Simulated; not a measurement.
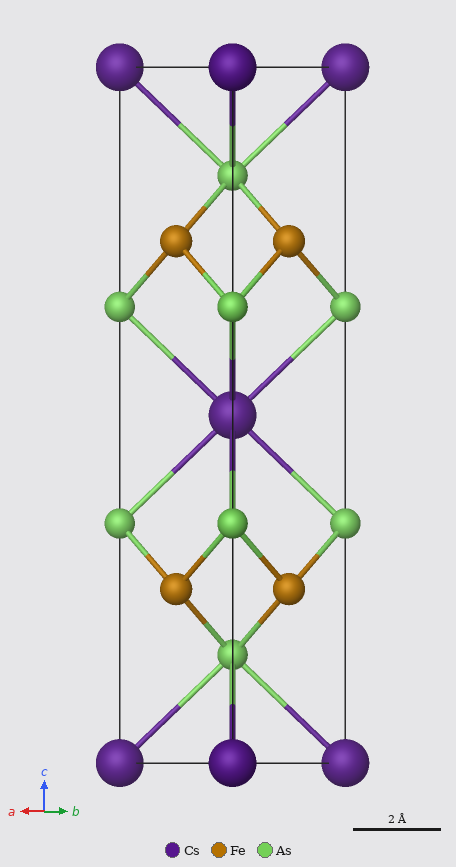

An orthographic ball-and-stick view of the structure, along [110]. The wireframe shows the conventional unit cell.

Unit-cell dimensions: a = 3.67 Å, b = 3.67 Å, c = 16.01 Å, α = 90.00°, β = 90.00°, γ = 90.00°.

The composition is CsFe2As2.

Q: Identify the Bravais lattice.

A: Body-centred tetragonal.

Q: What surrounds each Cs atom?

A: Eight As in a distorted cubic arrangement at about 3.6 Å. Some metal-metal contacts may not be counted.

Q: What extended units do the bonds make?

A: With all bonds counted the structure is a three-dimensional framework. Leaving out the bonds to Cs, what remains is FeAs layers parallel to (001).

Source of the structure: a structure listed in the Materials Project. Earlier steps of the study may have refined or changed the cell and positions. An electronic-structure calculation with the program was run on it.

Cost: a run of the PBE single point behind this (5 atoms in its input) took 9.4 min (wall time) on one thread of Arm Neoverse V2, with a peak memory of 1.7 GiB. The host was shared with other jobs. The program was a development build.
